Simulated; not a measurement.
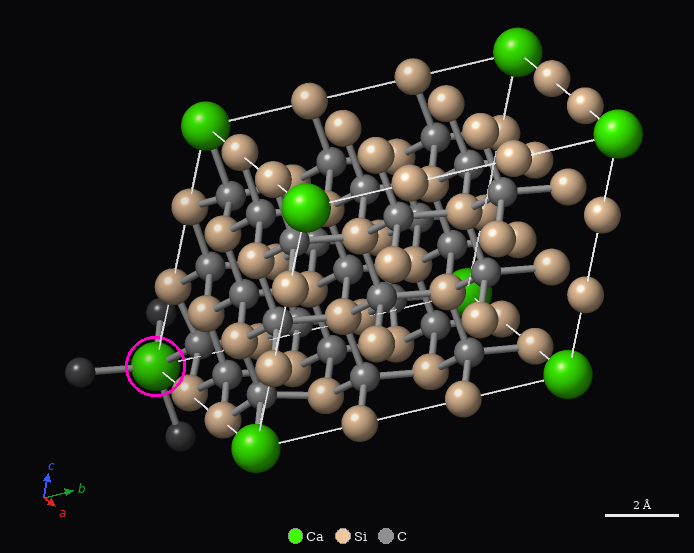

The figure gives a ball-and-stick picture of the atoms, viewed slightly off an axis. The simulation cell is outlined; an atom on or near a face, edge or corner is repeated at each equivalent position. The neighbours of the ringed atom that lie outside the box are added in fainter colours.

Edges and angles: a = 9.245 Å, b = 9.245 Å, c = 9.245 Å, α = 60.00°, β = 60.00°, γ = 60.00°.

Bonds shown: C–Ca up to 3.28 Å, C–Si up to 2.17 Å (cut-off distances).

The composition is CaSi₂₆C₂₇.

State the lattice type.

Face-centred cubic.

What sits at the ringed site, and what is around it?

It is the only calcium atom in the cell, bonded to four C in a tetrahedral arrangement at about 2.2 Å.

Which atoms are bonded to Si?

Four C in a distorted tetrahedral arrangement at about 1.8 to 1.9 Å.

What kind of network do the bonds form?

The bonds build a three-dimensional framework.

Origin of the cell: a structure as deposited in the Crystallography Open Database, repeated into a supercell with a point defect put in. The atoms were relaxed in a fixed cell with DFT, PBE, plane-wave PAW, scalar-relativistic.

At this level of theory the cell isn't at rest (compressed, at 6 GPa), so its distances can differ from those at equilibrium, the more so the softer the solid.

The run behind this (54 atoms in its input) took 3.4 min (wall time) on one thread of Arm Neoverse V1. Command: `dft run input.yaml --threads 1 --pin off --max-ram 3072MiB --backend cpu --events-out ev --progress --plain --runs-dir out`. The host was shared with other jobs. The program was a development build.
